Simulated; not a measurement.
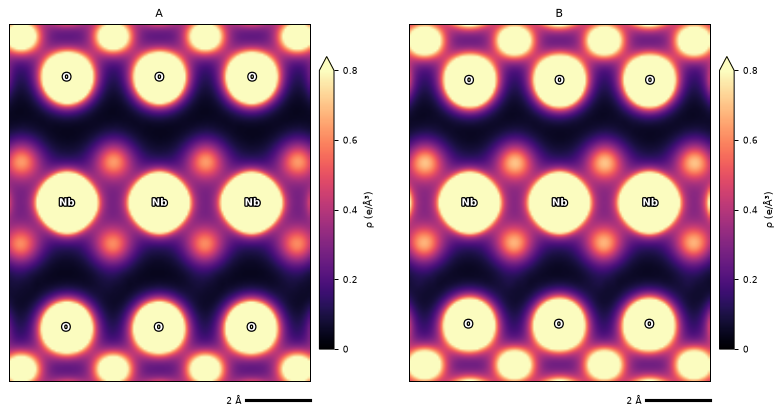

LiNbO$_{2}$. The valence electron density of two cells that differ in size, on the (100) plane of each (indices in the axes of the calculation cell), at one length scale and on one colour scale: A has 9.7 Å³ an atom and B 9.0.

Level of theory: DFT PBE, scalar-relativistic, plane waves, PAW.

In a PAW calculation such maps are meaningful between the atoms, not at the nuclei.

The larger cell:

```cif
data_structure
_symmetry_space_group_name_H-M 'P 1'
_symmetry_Int_Tables_number 1
_cell_length_a 2.9202
_cell_length_b 2.9202
_cell_length_c 10.5301
_cell_angle_alpha 90.000
_cell_angle_beta 90.000
_cell_angle_gamma 120.000
_cell_volume 77.77
loop_
_atom_site_label
_atom_site_type_symbol
_atom_site_fract_x
_atom_site_fract_y
_atom_site_fract_z
_atom_site_occupancy
Li1 Li 0.95789 0.91578 0.00000 1
Li2 Li 0.04211 0.08422 0.50000 1
Nb1 Nb 0.33333 0.66667 0.75000 1
Nb2 Nb 0.66667 0.33333 0.25000 1
O1 O 0.33097 0.66195 0.12378 1
O2 O 0.66903 0.33805 0.62378 1
O3 O 0.33569 0.67138 0.37622 1
O4 O 0.66431 0.32862 0.87622 1
```

The smaller cell: a = 2.847 Å, b = 2.847 Å, c = 10.267 Å, α = 90.00°, β = 90.00°, γ = 120.00°.

Question: What does the compression do to the bonding and the properties?

Answer: From the larger cell to the smaller, Nb–Nb goes from 2.92 to 2.85 Å, and the density at its midpoint from 0.28 to 0.31 e/Å³; the pressure goes from 0.5 to 20 GPa; the Kohn–Sham gap goes from 1.6 eV to 1.8 eV.

PAW datasets: the set soft_1.

Run times: of two timed runs behind this (PBE single point; inputs of 8 atoms), the shorter took 47 s of wall time and the longer 49 s, on 2 threads of Arm Neoverse N1. Launch command: `dft run input.yaml --threads 2 --pin off --max-ram 4096MiB --backend cpu --events-out ev --progress --plain --runs-dir out`. The hosts were shared, and the program was a development build.
